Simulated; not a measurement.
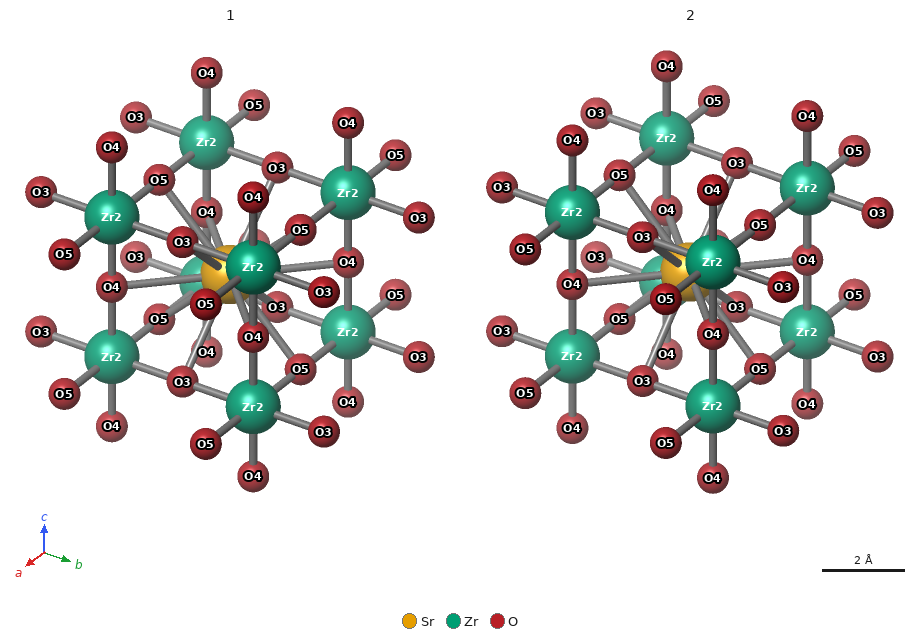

Two geometries of a crystal of SrZrO3 (set up in Pm-3m): one is the relaxed structure, the other was perturbed away from it. A ball-and-stick model of the cell of the calculation, seen from a free direction.

All numbers below come from an electronic-structure code, DFT r2SCAN, scalar-relativistic, plane waves, PAW. (plane-wave cutoff 500 eV; k-point mesh 6 × 6 × 6; occupations gaussian; smearing width 0.02 eV; no spin polarisation)

Q: Which is the distorted one, and what does the distortion cost?

A: Structure 1 is the perturbed one. Uniaxial strain along c, −3.0 %, is applied. The a and b axes and the atoms are relaxed. The drawn cell changes as follows: a = b 4.147 → 4.172 Å (+0.6 %), c 4.147 → 4.023 Å (−3.0 %); the volume changes by −1.9 %. The atoms keep their places relative to the cell (all moves are under 0.005 Å). Near-neighbour distances before and after: O–Zr 2.074 → 2.011 to 2.086 Å, O–Sr 2.933 → 2.898 to 2.950 Å. The space group (tolerance 0.01 Å) goes from Pm-3m (No. 221) to P4/mmm (No. 123). The energy rises by 14.0 meV per atom. The pressure goes from 0.0 to 3.7 GPa. The principal stresses (compression positive) are 11.0 GPa along c and none across it. The gap on the k-mesh goes from 3.90 to 3.83 eV.

Wall times with 5 atoms in the input, where recorded: r2SCAN single point, 3.3 s on one thread of Intel Xeon 6975P-C (Granite Rapids); r2SCAN cell relaxation, 41 s on one thread of Intel Xeon Platinum 8259CL (Skylake/Cascade Lake). Each time covers all that its run computed. The hosts were shared, so the times are rough. The program was a development build.
